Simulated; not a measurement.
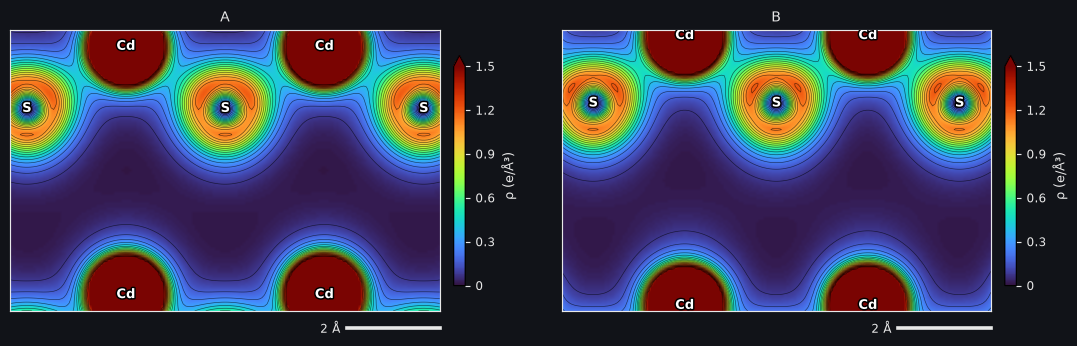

CdS. The valence charge density (pseudo) of two cells that differ in size and shape, on the (11̄0) plane of each (indices in the axes of the calculation cell), at one length scale and on one colour scale: A has 24.5 Å³ an atom and B 22.7.

Space group I-4m2.

Theory: DFT PBE, scalar-relativistic, plane waves, PAW.

In a PAW calculation such maps are meaningful between the atoms, not at the nuclei.

The larger cell:

```
CELL_PARAMETERS angstrom
0.00000 3.02640 2.67720
3.02640 0.00000 2.67720
3.02640 3.02640 0.00000
ATOMIC_POSITIONS crystal
Cd 0.00000 0.00000 0.00000
S 0.75000 0.75000 0.75000
```

The smaller cell: a = 4.034 Å, b = 4.034 Å, c = 3.951 Å, α = 60.68°, β = 60.68°, γ = 58.64°.

Q: What changes from the larger cell to the smaller?

A: From the larger cell to the smaller, the shortest Cd–S contact goes from 2.52 to 2.45 Å, and the density at its midpoint from 0.42 to 0.48 e/Å³; the pressure goes from 3.2 to 10 GPa; the Kohn–Sham gap goes from 0.96 eV to 1.3 eV.

Of two timed runs behind this (PBE single point; inputs of 2 atoms), the shorter needed 5.6 s of wall time and the longer 5.9 s, on one thread of Arm Neoverse V1. The hosts were shared, so the times are rough. The program was a development build.
